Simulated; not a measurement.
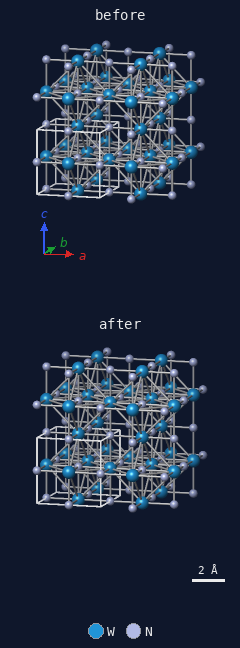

The structure of a crystal of W$_{3}$N$_{4}$ (set up in Pm-3m) (coarse preliminary run) before (top) and after (bottom) a relaxation, at one scale.

Style: ball-and-stick. Shown: the cell of the calculation, repeated 2 × 2 × 2 with one cell outlined, slightly off an axis.

Theory: DFT PBEsol, scalar-relativistic, plane waves, PAW. Settings: plane-wave cutoff 420 eV; k-point mesh 6 × 6 × 6; occupations gaussian; smearing width 0.1 eV; no spin polarisation; cell and atoms relaxed; force threshold 0.05 eV/Å; at most 80 steps.

### Summarise the run.

Over 2 accepted moves (3 points after the start) the energy falls by 22.8 meV per atom. All forces vanish by symmetry, so only the cell relaxes. The pressure goes from 17.44 to 0.05 GPa. At 1 point the geometry stayed and the basis and grid were re-selected for the new cell (energy shift of 1.9 meV per atom at most each time). The atoms keep their places relative to the cell (all moves are under 0.005 Å). Cell: a = b = c 4.122 → 4.181 Å (+1.4 %). Volume +4.3 %. Among the contacts that change: W–W 2.915 → 2.956 Å, N–W 2.061 → 2.090 Å. The space group stays Pm-3m (No. 221). The run took 14 s on 2 threads of Intel(R) Xeon(R) Platinum 8259CL CPU @ 2.50GHz (Skylake/Cascade Lake), on a shared host, peak memory 0.43 GiB.
